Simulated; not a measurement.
## TaN: single-point calculation (part 2 of 3)

Continued. System: TaN (6 atoms in the cell). Method: DFT, PBE, plane waves, PAW, spin-polarised; cutoff 420 eV, 6×6×8 k-mesh, Gaussian smearing of 0.05 eV, collinear spins. The structure derives from an entry of the Crystallography Open Database. Some settings of this run were made unusual or wrong on purpose.

Geometry of the input (Å; fractional positions):
```
5.2016  -0.0000  0.0000
-2.6008  4.5047  0.0000
0.0000  0.0000  2.9048
Ta 0.3333  0.6667  0.5000
Ta 0.6667  0.3333  0.5000
Ta 0.0000  0.0000  0.0000
N  0.3930  0.0000  0.0000
N  0.6070  0.6070  0.0000
N  0.0000  0.3930  0.0000
```

### The program's output, continued
```
SCF iter   1: F=—  HF=-30957.316882 eV  |F-HF|=—  |Δ(HF+E_count)|=         —  Δρ=6.63e-2 (↑6.63e-2 ↓5.17e-2)  dr2=3.85e0  dr2_m=1.40e0  M=0.000 μB ∫|m|=0.762 μB  β_m=0.01  ethr=3.10e-3  ⟨swp⟩=5.9  Hψ=10418  notcnv=0
Mixer restart at iter 1: flushing history
preconditioner: auto → Resta (q_TF=auto, 2.625 Å⁻¹)  ε∞=6.3  [insulator: Δε(μ)=0.148 eV  Ē_g=10.742 eV  σ=0.050 eV  W_gap=0.56  n_scr=26 (ndim 1)  ℏωp=24.7 eV  f_vac=0.000  D(μ)=0.63/eV (n_scr^D=0)  ε∞_Penn≈6.3]
spin=Collinear: Resta preconditioning applied to the charge; magnetization (m = ρ↑ − ρ↓) channel mixes plain (no charge-response kernel on spin).
SCF iter   2: F=—  HF=-30957.293690 eV  |F-HF|=—  |Δ(HF+E_count)|=   2.32e-2  Δρ=6.59e-2 (↑6.59e-2 ↓5.14e-2)  dr2=3.80e0  dr2_m=1.39e0  M=0.000 μB ∫|m|=0.760 μB  β_m=0.01  ethr=3.10e-3  ⟨swp⟩=1.0  Hψ=3080  notcnv=0
SCF iter   3: F=—  HF=-30957.268943 eV  |F-HF|=—  |Δ(HF+E_count)|=   2.47e-2  Δρ=6.55e-2 (↑6.55e-2 ↓5.11e-2)  dr2=3.74e0  dr2_m=1.38e0  M=0.000 μB ∫|m|=0.757 μB  β_m=0.01  ethr=3.10e-3  ⟨swp⟩=1.0  Hψ=2520  notcnv=0
SCF iter   4: F=—  HF=-30957.244452 eV  |F-HF|=—  |Δ(HF+E_count)|=   2.45e-2  Δρ=6.52e-2 (↑6.52e-2 ↓5.08e-2)  dr2=3.68e0  dr2_m=1.36e0  M=0.000 μB ∫|m|=0.754 μB  β_m=0.01  ethr=3.10e-3  ⟨swp⟩=1.0  Hψ=2520  notcnv=0
SCF iter   5: F=—  HF=-30957.220332 eV  |F-HF|=—  |Δ(HF+E_count)|=   2.41e-2  Δρ=6.48e-2 (↑6.48e-2 ↓5.05e-2)  dr2=3.62e0  dr2_m=1.35e0  M=0.000 μB ∫|m|=0.752 μB  β_m=0.01  ethr=3.10e-3  ⟨swp⟩=1.0  Hψ=2520  notcnv=0
SCF iter   6: F=—  HF=-30957.196568 eV  |F-HF|=—  |Δ(HF+E_count)|=   2.38e-2  Δρ=6.44e-2 (↑6.44e-2 ↓5.02e-2)  dr2=3.56e0  dr2_m=1.34e0  M=0.000 μB ∫|m|=0.749 μB  β_m=0.01  ethr=3.10e-3  ⟨swp⟩=1.0  Hψ=2520  notcnv=0
SCF iter   7: F=—  HF=-30957.173178 eV  |F-HF|=—  |Δ(HF+E_count)|=   2.34e-2  Δρ=6.41e-2 (↑6.41e-2 ↓4.99e-2)  dr2=3.51e0  dr2_m=1.33e0  M=0.000 μB ∫|m|=0.747 μB  β_m=0.01  ethr=3.10e-3  ⟨swp⟩=1.0  Hψ=2520  notcnv=0
SCF iter   8: F=—  HF=-30957.150147 eV  |F-HF|=—  |Δ(HF+E_count)|=   2.30e-2  Δρ=6.37e-2 (↑6.37e-2 ↓4.96e-2)  dr2=3.45e0  dr2_m=1.31e0  M=0.000 μB ∫|m|=0.744 μB  β_m=0.01  ethr=3.10e-3  ⟨swp⟩=1.0  Hψ=2520  notcnv=0
SCF iter   9: F=—  HF=-30957.127476 eV  |F-HF|=—  |Δ(HF+E_count)|=   2.27e-2  Δρ=6.34e-2 (↑6.34e-2 ↓4.93e-2)  dr2=3.40e0  dr2_m=1.30e0  M=0.000 μB ∫|m|=0.742 μB  β_m=0.01  ethr=3.10e-3  ⟨swp⟩=1.0  Hψ=2520  notcnv=0
SCF iter  10: F=—  HF=-30957.105156 eV  |F-HF|=—  |Δ(HF+E_count)|=   2.23e-2  Δρ=6.30e-2 (↑6.30e-2 ↓4.91e-2)  dr2=3.34e0  dr2_m=1.29e0  M=0.000 μB ∫|m|=0.739 μB  β_m=0.01  ethr=3.10e-3  ⟨swp⟩=1.0  Hψ=2520  notcnv=0
SCF iter  11: F=—  HF=-30957.083184 eV  |F-HF|=—  |Δ(HF+E_count)|=   2.20e-2  Δρ=6.27e-2 (↑6.27e-2 ↓4.88e-2)  dr2=3.29e0  dr2_m=1.28e0  M=0.000 μB ∫|m|=0.737 μB  β_m=0.01  ethr=3.10e-3  ⟨swp⟩=1.0  Hψ=2520  notcnv=0
SCF iter  12: F=—  HF=-30957.061555 eV  |F-HF|=—  |Δ(HF+E_count)|=   2.16e-2  Δρ=6.23e-2 (↑6.23e-2 ↓4.85e-2)  dr2=3.24e0  dr2_m=1.27e0  M=0.000 μB ∫|m|=0.734 μB  β_m=0.01  ethr=3.10e-3  ⟨swp⟩=1.0  Hψ=2520  notcnv=0
SCF iter  13: F=—  HF=-30957.040261 eV  |F-HF|=—  |Δ(HF+E_count)|=   2.13e-2  Δρ=6.20e-2 (↑6.20e-2 ↓4.82e-2)  dr2=3.19e0  dr2_m=1.25e0  M=0.000 μB ∫|m|=0.732 μB  β_m=0.01  ethr=3.10e-3  ⟨swp⟩=1.0  Hψ=2520  notcnv=0
SCF iter  14: F=—  HF=-30957.019303 eV  |F-HF|=—  |Δ(HF+E_count)|=   2.10e-2  Δρ=6.17e-2 (↑6.17e-2 ↓4.79e-2)  dr2=3.14e0  dr2_m=1.24e0  M=0.000 μB ∫|m|=0.729 μB  β_m=0.01  ethr=3.10e-3  ⟨swp⟩=1.0  Hψ=2520  notcnv=0
SCF iter  15: F=—  HF=-30956.998665 eV  |F-HF|=—  |Δ(HF+E_count)|=   2.06e-2  Δρ=6.13e-2 (↑6.13e-2 ↓4.77e-2)  dr2=3.09e0  dr2_m=1.23e0  M=0.000 μB ∫|m|=0.727 μB  β_m=0.01  ethr=3.10e-3  ⟨swp⟩=1.0  Hψ=2520  notcnv=0
SCF iter  16: F=—  HF=-30956.978352 eV  |F-HF|=—  |Δ(HF+E_count)|=   2.03e-2  Δρ=6.10e-2 (↑6.10e-2 ↓4.74e-2)  dr2=3.04e0  dr2_m=1.22e0  M=0.000 μB ∫|m|=0.724 μB  β_m=0.01  ethr=3.10e-3  ⟨swp⟩=1.0  Hψ=2520  notcnv=0
SCF iter  17: F=—  HF=-30956.958352 eV  |F-HF|=—  |Δ(HF+E_count)|=   2.00e-2  Δρ=6.07e-2 (↑6.07e-2 ↓4.71e-2)  dr2=2.99e0  dr2_m=1.21e0  M=0.000 μB ∫|m|=0.722 μB  β_m=0.01  ethr=3.10e-3  ⟨swp⟩=1.0  Hψ=2520  notcnv=0
SCF iter  18: F=—  HF=-30956.938665 eV  |F-HF|=—  |Δ(HF+E_count)|=   1.97e-2  Δρ=6.03e-2 (↑6.03e-2 ↓4.69e-2)  dr2=2.95e0  dr2_m=1.20e0  M=0.000 μB ∫|m|=0.719 μB  β_m=0.01  ethr=3.10e-3  ⟨swp⟩=1.0  Hψ=2520  notcnv=0
SCF iter  19: F=—  HF=-30956.919283 eV  |F-HF|=—  |Δ(HF+E_count)|=   1.94e-2  Δρ=6.00e-2 (↑6.00e-2 ↓4.66e-2)  dr2=2.90e0  dr2_m=1.19e0  M=0.000 μB ∫|m|=0.717 μB  β_m=0.01  ethr=3.10e-3  ⟨swp⟩=1.0  Hψ=2520  notcnv=0
SCF iter  20: F=—  HF=-30956.900202 eV  |F-HF|=—  |Δ(HF+E_count)|=   1.91e-2  Δρ=5.97e-2 (↑5.97e-2 ↓4.63e-2)  dr2=2.86e0  dr2_m=1.18e0  M=0.000 μB ∫|m|=0.714 μB  β_m=0.01  ethr=3.10e-3  ⟨swp⟩=1.0  Hψ=2520  notcnv=0
SCF iter  21: F=—  HF=-30956.881420 eV  |F-HF|=—  |Δ(HF+E_count)|=   1.88e-2  Δρ=5.93e-2 (↑5.93e-2 ↓4.61e-2)  dr2=2.81e0  dr2_m=1.16e0  M=0.000 μB ∫|m|=0.712 μB  β_m=0.01  ethr=3.10e-3  ⟨swp⟩=1.0  Hψ=2520  notcnv=0
SCF iter  22: F=—  HF=-30956.862932 eV  |F-HF|=—  |Δ(HF+E_count)|=   1.85e-2  Δρ=5.90e-2 (↑5.90e-2 ↓4.58e-2)  dr2=2.77e0  dr2_m=1.15e0  M=0.000 μB ∫|m|=0.709 μB  β_m=0.01  ethr=3.10e-3  ⟨swp⟩=1.0  Hψ=2520  notcnv=0
SCF iter  23: F=—  HF=-30956.844729 eV  |F-HF|=—  |Δ(HF+E_count)|=   1.82e-2  Δρ=5.87e-2 (↑5.87e-2 ↓4.56e-2)  dr2=2.72e0  dr2_m=1.14e0  M=0.000 μB ∫|m|=0.707 μB  β_m=0.01  ethr=3.10e-3  ⟨swp⟩=1.0  Hψ=2520  notcnv=0
SCF iter  24: F=—  HF=-30956.826810 eV  |F-HF|=—  |Δ(HF+E_count)|=   1.79e-2  Δρ=5.84e-2 (↑5.84e-2 ↓4.53e-2)  dr2=2.68e0  dr2_m=1.13e0  M=0.000 μB ∫|m|=0.705 μB  β_m=0.01  ethr=3.10e-3  ⟨swp⟩=1.0  Hψ=2520  notcnv=0  defer=1
SCF iter  25: F=—  HF=-30956.809169 eV  |F-HF|=—  |Δ(HF+E_count)|=   1.76e-2  Δρ=5.81e-2 (↑5.81e-2 ↓4.51e-2)  dr2=2.64e0  dr2_m=1.12e0  M=0.000 μB ∫|m|=0.702 μB  β_m=0.01  ethr=3.10e-3  ⟨swp⟩=1.0  Hψ=2520  notcnv=0  defer=1
SCF iter  26: F=—  HF=-30956.791801 eV  |F-HF|=—  |Δ(HF+E_count)|=   1.74e-2  Δρ=5.78e-2 (↑5.78e-2 ↓4.48e-2)  dr2=2.60e0  dr2_m=1.11e0  M=0.000 μB ∫|m|=0.700 μB  β_m=0.01  ethr=3.10e-3  ⟨swp⟩=1.0  Hψ=2520  notcnv=0  defer=4
SCF iter  27: F=—  HF=-30956.774710 eV  |F-HF|=—  |Δ(HF+E_count)|=   1.71e-2  Δρ=5.75e-2 (↑5.75e-2 ↓4.46e-2)  dr2=2.56e0  dr2_m=1.10e0  M=0.000 μB ∫|m|=0.697 μB  β_m=0.01  ethr=3.10e-3  ⟨swp⟩=1.0  Hψ=2520  notcnv=0  defer=8
SCF iter  28: F=—  HF=-30956.757879 eV  |F-HF|=—  |Δ(HF+E_count)|=   1.68e-2  Δρ=5.71e-2 (↑5.71e-2 ↓4.43e-2)  dr2=2.52e0  dr2_m=1.09e0  M=0.000 μB ∫|m|=0.695 μB  β_m=0.01  ethr=3.10e-3  ⟨swp⟩=1.0  Hψ=2520  notcnv=0  defer=15
SCF iter  29: F=—  HF=-30956.741152 eV  |F-HF|=—  |Δ(HF+E_count)|=   1.67e-2  Δρ=5.68e-2 (↑5.68e-2 ↓4.41e-2)  dr2=2.48e0  dr2_m=1.08e0  M=0.000 μB ∫|m|=0.693 μB  β_m=0.01  ethr=3.10e-3  ⟨swp⟩=1.0  Hψ=2544  notcnv=0  defer=21
SCF iter  30: F=—  HF=-30956.724851 eV  |F-HF|=—  |Δ(HF+E_count)|=   1.63e-2  Δρ=5.65e-2 (↑5.65e-2 ↓4.38e-2)  dr2=2.45e0  dr2_m=1.07e0  M=0.000 μB ∫|m|=0.690 μB  β_m=0.01  ethr=3.10e-3  ⟨swp⟩=1.0  Hψ=2520  notcnv=0  defer=24
SCF iter  31: F=—  HF=-30956.708715 eV  |F-HF|=—  |Δ(HF+E_count)|=   1.61e-2  Δρ=5.62e-2 (↑5.62e-2 ↓4.36e-2)  dr2=2.41e0  dr2_m=1.06e0  M=0.000 μB ∫|m|=0.688 μB  ethr=1.85e-6  ⟨swp⟩=1.0  Hψ=5361  notcnv=0
Mixer restart at iter 31: flushing history
iteration 31: the SCF's residuals had fallen too slowly under its mixing. It goes on by minimising its free energy, and can end on another state than longer mixing would; under `scf.algorithm: density_mixing` no SCF does so, but by `scf.convergence.dm_fallback`
SCF iter  32: F=—  HF=-30955.895474 eV  |F-HF|=—  |Δ(HF+E_count)|=   8.13e-1  Δρ=1.66e-2 (↑1.21e-2 ↓1.66e-2)  dr2=6.41e-1  dr2_m=1.03e-2  M=0.000 μB ∫|m|=0.211 μB  ethr=1.85e-6  ⟨swp⟩=6.8  Hψ=24626  notcnv=0
SCF iter  33: F=—  HF=-30955.795181 eV  |F-HF|=—  |Δ(HF+E_count)|=   1.00e-1  Δρ=6.63e-3 (↑6.57e-3 ↓6.63e-3)  dr2=1.85e-1  dr2_m=1.23e-3  M=-0.000 μB ∫|m|=0.078 μB  ethr=1.85e-6  ⟨swp⟩=7.6  Hψ=17846  notcnv=0
SCF iter  34: F=—  HF=-30955.760897 eV  |F-HF|=—  |Δ(HF+E_count)|=   3.43e-2  Δρ=2.32e-3 (↑1.24e-3 ↓2.32e-3)  dr2=1.24e-2  dr2_m=3.37e-4  M=-0.000 μB ∫|m|=0.041 μB  ethr=1.85e-6  ⟨swp⟩=6.6  Hψ=16240  notcnv=0
SCF iter  35: F=—  HF=-30955.758814 eV  |F-HF|=—  |Δ(HF+E_count)|=   2.08e-3  Δρ=1.80e-4 (↑1.80e-4 ↓1.25e-4)  dr2=3.94e-5  dr2_m=7.71e-6  M=-0.000 μB ∫|m|=0.006 μB  ethr=1.85e-6  ⟨swp⟩=5.6  Hψ=13135  notcnv=0
SCF iter  36: F=—  HF=-30955.758816 eV  |F-HF|=—  |Δ(HF+E_count)|=   2.20e-6  Δρ=1.98e-5 (↑1.98e-5 ↓1.43e-5)  dr2=3.54e-7  dr2_m=9.29e-8  M=-0.000 μB ∫|m|=0.001 μB  ethr=7.30e-8  ⟨swp⟩=3.2  Hψ=8231  notcnv=0
SCF iter  37: F=—  HF=-30955.758816 eV  |F-HF|=—  |Δ(HF+E_count)|=   7.46e-8  Δρ=3.13e-6 (↑1.90e-6 ↓3.13e-6)  dr2=4.94e-9  dr2_m=2.66e-9  M=-0.000 μB ∫|m|=0.000 μB  ethr=1.85e-10  ⟨swp⟩=2.7  Hψ=8628  notcnv=0
SCF iter  38: F=-30955.758816 eV  HF=-30955.758816 eV  |F-HF|=2.55e-11  |Δ(HF+E_count)|=   2.58e-9  Δρ=4.16e-7 (↑4.16e-7 ↓2.06e-7)  dr2=9.88e-11  dr2_m=3.82e-11  M=0.000 μB ∫|m|=0.000 μB  ethr=9.14e-12  ⟨swp⟩=1.2  Hψ=6772  notcnv=0
SCF iter  39: F=-30955.758816 eV  HF=-30955.758816 eV  |F-HF|=2.91e-11  |Δ(HF+E_count)|=  3.64e-12  Δρ=4.17e-7 (↑4.17e-7 ↓2.05e-7)  dr2=9.95e-11  dr2_m=3.82e-11  M=0.000 μB ∫|m|=0.000 μB  ethr=1.00e-12  ⟨swp⟩=1.0  Hψ=7595  notcnv=0
SCF 1 converged in 39 iterations: F = -30955.758816 eV  dr2 = 9.95e-11
  greatest PAW one-centre occupation: 1.000 electrons in one spin orbital (limit 2), on the Ta atom at site 2 (counted from 0), in its partial waves of l = 0
```

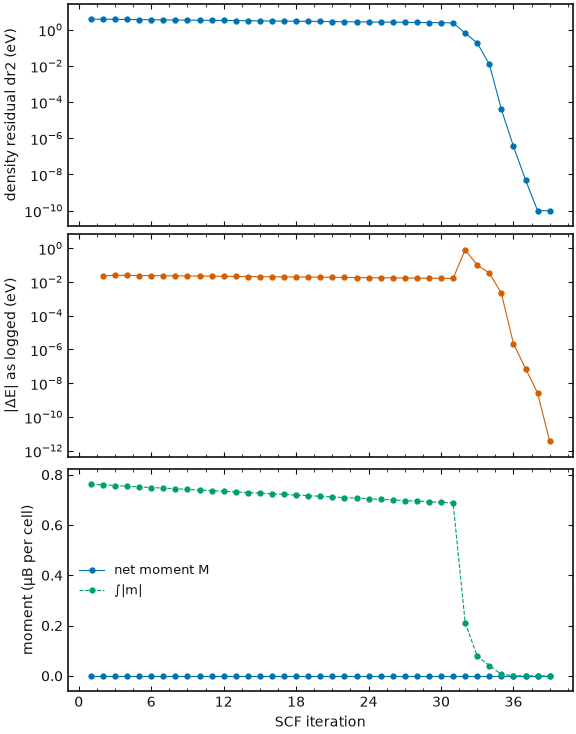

*Convergence of the self-consistent field: density residual dr2, size of the energy change and magnetic moment against the SCF iteration.*

The residual lingers near 3 from about step 1 to 31 before it falls again. The net moment stays at 0.0 μB per cell, and ∫|m| falls to zero.

The run behind this (6 atoms in its input) took 44 s (wall time) on 4 threads of Arm Neoverse V2, with a peak memory of 0.65 GiB. Command: `dft run input.yaml --threads 4 --pin off --max-ram 8192MiB --backend cpu --events-out ev --progress --plain --runs-dir out`. The host was shared, and the program was a development build.
